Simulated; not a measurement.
Cell and atoms:

```
CELL_PARAMETERS angstrom
5.00743 0.00000 0.00000
0.00000 5.25061 0.00000
0.00000 0.00000 4.95874
ATOMIC_POSITIONS crystal
Hf 0.26568 0.28186 0.72815
Hf 0.76568 0.21814 0.27185
Hf 0.73432 0.71814 0.72815
Hf 0.23432 0.78186 0.27185
O 0.50000 0.50000 0.43403
O 0.00000 0.00000 0.56597
O 0.50000 0.00000 0.53255
O 0.00000 0.50000 0.46745
O 0.28256 0.64469 0.89869
O 0.78256 0.85531 0.10131
O 0.71744 0.35531 0.89869
O 0.21744 0.14469 0.10131
```

> Work out the structure from the coordinates.

The stoichiometry is HfO2. Space group: P2_12_12 (No. 18). Lattice: primitive orthorhombic. The cell holds 12 atoms (4 Hf, 8 O), Z = 4. Counting atoms within bonding range gives coordination numbers of Hf 7 and O 3 to 4 (mean 3.5). Some metal-metal contacts may not be counted.

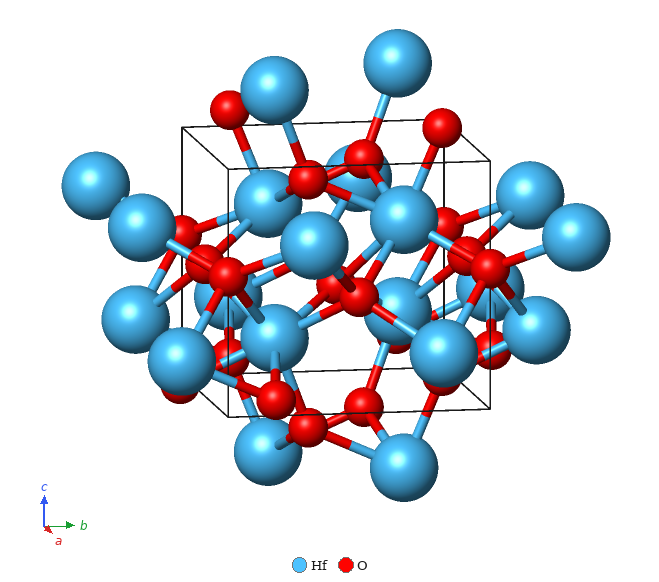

Ball-and-stick drawing of the structure, looking slightly off an axis. The parallelepiped is the conventional unit cell. The first bonded neighbours in the surrounding cells are also shown.

Starting structure: a structure listed in the Materials Project. Earlier steps of the study, as a rule a relaxation of our own, may have changed the cell and positions, so they can lie some per cent off the listed ones. It was the input of a calculation with the program.

Timing: the PBE0 single point behind this (12 atoms in its input) took 99 s of wall time on one NVIDIA H100 GPU, with 2 threads of AMD EPYC 7R13 (Zen 3). The host was shared, and the program was a development build.
